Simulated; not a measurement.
## Electronic structure of CoSi in real space

The calculation's input:

```
crystal:
  lattice:
    - [2.8095716175, 0.0, 0.0]
    - [0.0, 2.8095716175, 0.0]
    - [0.0, 0.0, 2.72570732]
  atoms:
    - { symbol: Co, position: [0.0, 0.0, 0.0], spin: 2.0 }
    - { symbol: Si, position: [0.5, 0.5, 0.5] }
magnetization:
  spin_polarized: true
kpoints:
  mp_grid: { grid: [10, 10, 11] }
scf:
  occupations: { method: fermi_dirac, width: 0.1 }
  lower_state_search: "off"
hamiltonian:
  xc: pbe
  pseudopotentials: { kind: paw }
output:
  forces: true
  stress: true
  eigenvalues: true
  write_density: true
  write_potential: true
  elf: true
  volumetric_format: npy
```

Run with:

```sh
dft run input.yaml --threads 4 --pin off --max-ram 8192MiB --backend cpu --events-out ev --progress --plain --runs-dir out
```

Below, planes, directions and counts refer to the conventional cell (a = 2.81 Å, b = 2.81 Å, c = 2.73 Å, α = 90.00°, β = 90.00°, γ = 90.00°).

Space group P4/mmm; a cell that goes back to a database of computed crystals (as listed there, or changed since), not necessarily the ambient phase; spin-polarised.

Theory: DFT, PBE, PAW with the program's default frozen-core files, scalar-relativistic.

The density is the valence pseudo-density of a PAW calculation; it isn't the true density close to the nuclei.

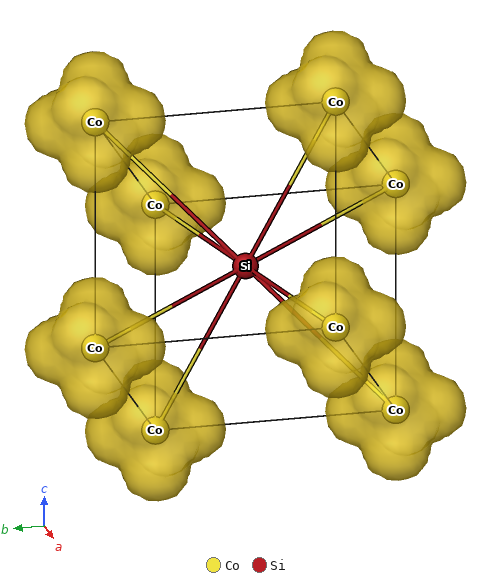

Figure 1. Isosurfaces of the magnetisation density (up minus down) at +0.08 (yellow) and −0.08 e/Å³ (cyan), seen at an oblique angle. Sticks mark near contacts.

Q: Describe the spin distribution.

A: The largest spin moments sit on Co: +0.5 μB in one cell of 2 atoms: parallel main moments, as the calculation's own cell holds one site of this kind. The cell of the calculation (2 atoms) carries 0.5 μB of net spin moment. Only one sign reaches the isovalue.

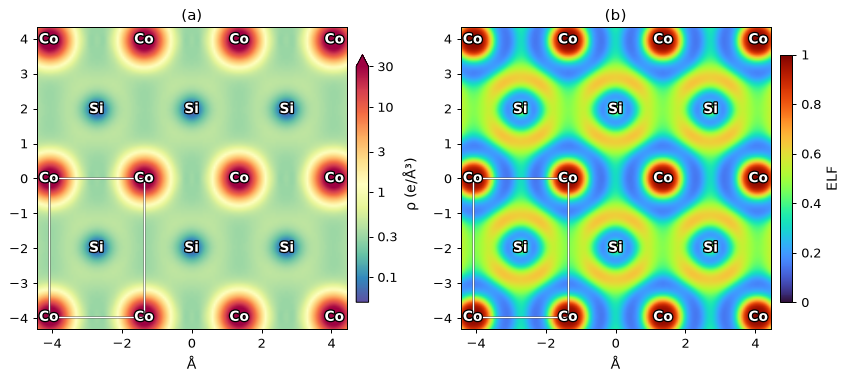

Figure 2. (a) valence pseudo-density; (b) electron localisation function on the (11̄0) plane of the conventional cell.

Q: Describe what can be read from this map.

A: The plane passes through Co and Si nuclei. Co–Si (2.41 Å): ρ is about 0.41 e/Å³ halfway; the ELF peaks at about 0.65 in the valence shell of Si, 0.9 Å from its nucleus, and is about 0.45 at the midpoint. Between the atoms the lowest density in this plane is 0.29 e/Å³. The features right at Co lie inside the PAW spheres, where the map follows smoothed inner orbitals and isn't to be read closely.

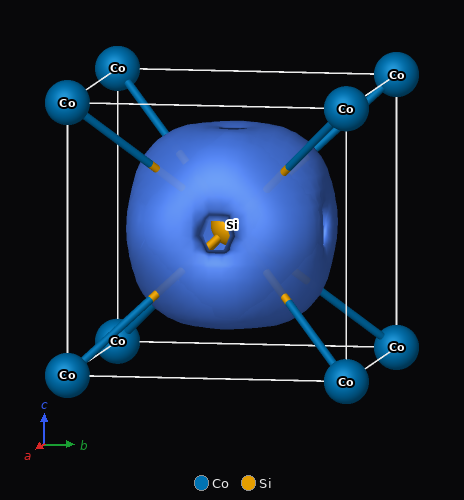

Figure 3. Isosurface of the ELF at 0.55 (blue), seen slightly off an axis. Core shells and regions of very low density are left out. Sticks mark near contacts.

Q: Where are the electrons localised?

A: At this value the surface marks out one region wrapped around Si (its valence shell), counted in one cell of 2 atoms. Any copies at cell faces, edges or corners count once.

Q: Does the calculation give a band gap?

A: It is gapless in this calculation (a metal or semimetal).

Time and hardware: the run behind this (2 atoms in its input) needed 3.2 s on 4 threads of Arm Neoverse V1, with a peak memory of 0.35 GiB. The host was shared, and the program was a development build.
